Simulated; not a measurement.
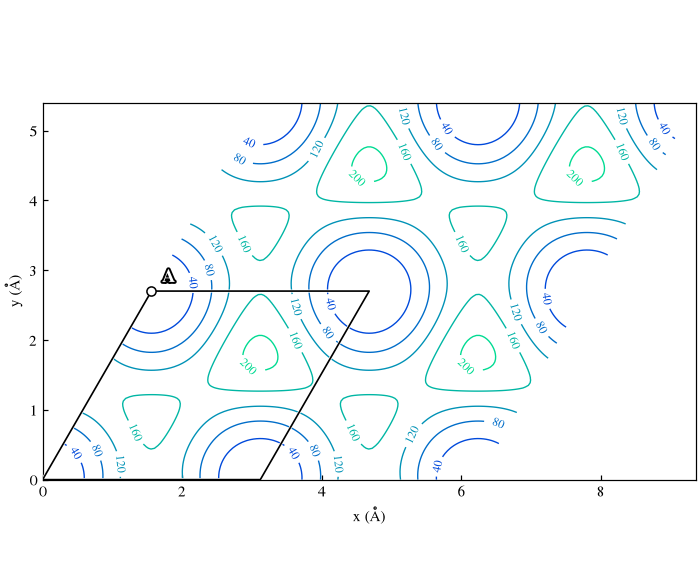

AlGaN2 (P3m1, No. 156; 8 atoms in the cell). Gamma surface: rigid slide across a plane, one fault a cell; the plane is (0 0 1) of the conventional cell, and the faces at the cut hold N and Ga. Places are given modulo a cell vector. The map is drawn in real space over the plane of the slide. Nothing is relaxed (rigid halves, spacing across the cut fixed). Grid: 9 × 9 points; 19 points were computed and 62 follow by symmetry. All energies are given in meV/Å² relative to the lowest grid point. Method: DFT LDA, scalar-relativistic, plane waves, PAW. Settings: cutoff 520 eV, k-mesh 8×8×3 in the order of the run's cell vectors, gaussian smearing 0.05 eV, no spin polarisation.

The picture shows contour lines labelled in meV/Å², the outline of one cell of the 2 × 2 shown, the point A. Between grid points the surface is interpolated.

### Find the lowest pass out of the well at A.

The easiest path leads from the well at (0/9, 0/9) of the cell vectors to its copy one period on. Its highest point lies about 156 meV/Å² above the bottom of the first well on the interpolated surface, at about (0.47, 0.47) of the cell vectors. The start is the relaxed structure and all else is held, so a fully relaxed path at this level can only be lower.

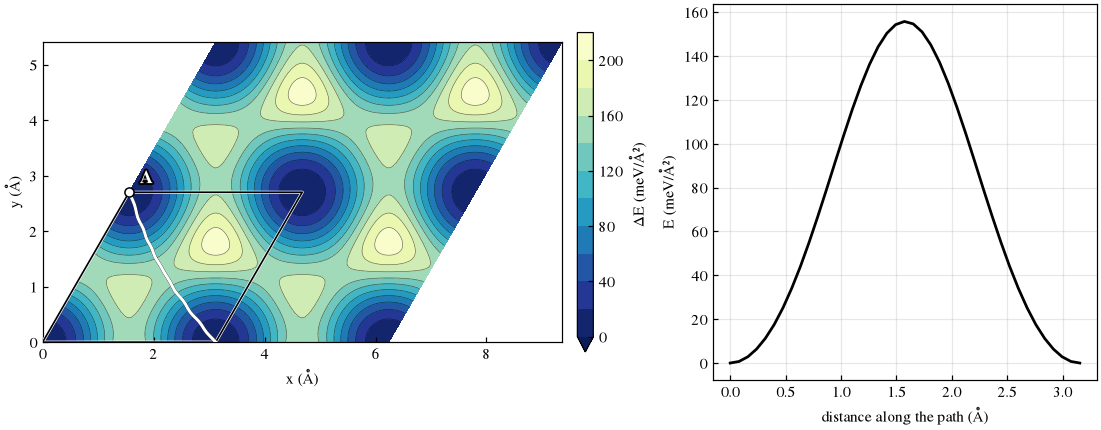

The picture shows filled contours, a line along the lowest path, the outline of one cell of the 2 × 2 shown, the energy along the path at the right. Between grid points the surface is interpolated.

PAW datasets: the set soft_1.

Run time: the run behind this (8 atoms in its input) took 11 min on 2 threads of Arm Neoverse N1. Command: `dft run input.yaml --threads 2 --pin off --max-ram 4096MiB --backend cpu --events-out ev --progress --plain --runs-dir out`. The host was shared with other jobs. The program was a development build.
